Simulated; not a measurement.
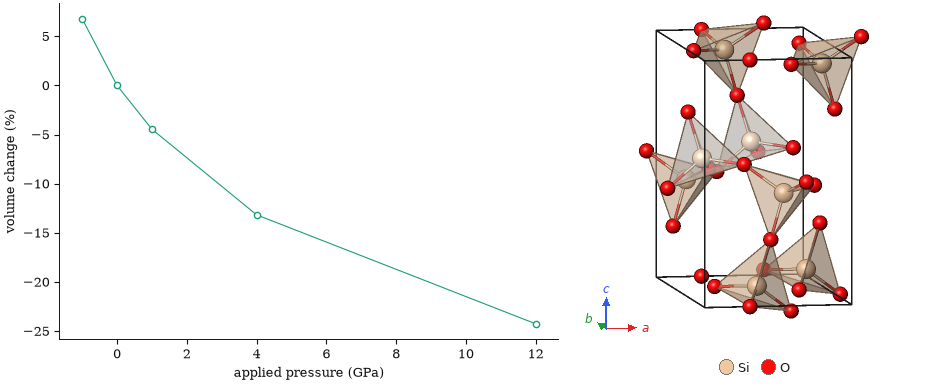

The plot gives the computed volume change against applied pressure for SiO₂, space group C222_1 (No. 20). The conventional cell is drawn beside the plot.

Cell as given: a = 4.928 Å, b = 8.202 Å, c = 5.051 Å, α = 90.00°, β = 119.21°, γ = 90.00°; 12 atoms.

Method: volume, enthalpy and cell of a crystal along a series of hydrostatic pressures at zero temperature, keeping its symmetry; changes are against the given cell; the k mesh follows the cell and the gap; plane waves with PAW datasets, Γ-centred k mesh. Level: r2SCAN, no spin polarisation.

- wave cutoff: 500 eV
- occupations: Gaussian
- k mesh at zero pressure: 6×4×6
- smearing width at zero pressure: 0.02 eV

Q: What does the volume change do across the range?

A: It falls from 6.79 % at applied pressure −1 GPa to −24.26 % at 12 GPa.

The computed values:

| applied pressure (GPa) | volume change (%) |
| --- | --- |
| −1 | 6.79 |
| 0 | 0.00 |
| 1 | −4.46 |
| 4 | −13.17 |
| 12 | −24.26 |

Timing: 5 timed runs behind this (inputs of 12 atoms) needed 80 s to 6.2 min of wall time each (median 3 min), on 2 threads of Intel Xeon Platinum 8488C (Sapphire Rapids). For example: r2SCAN cell relaxation, 80 s. The hosts were shared, so the times are rough. The program was a development build.
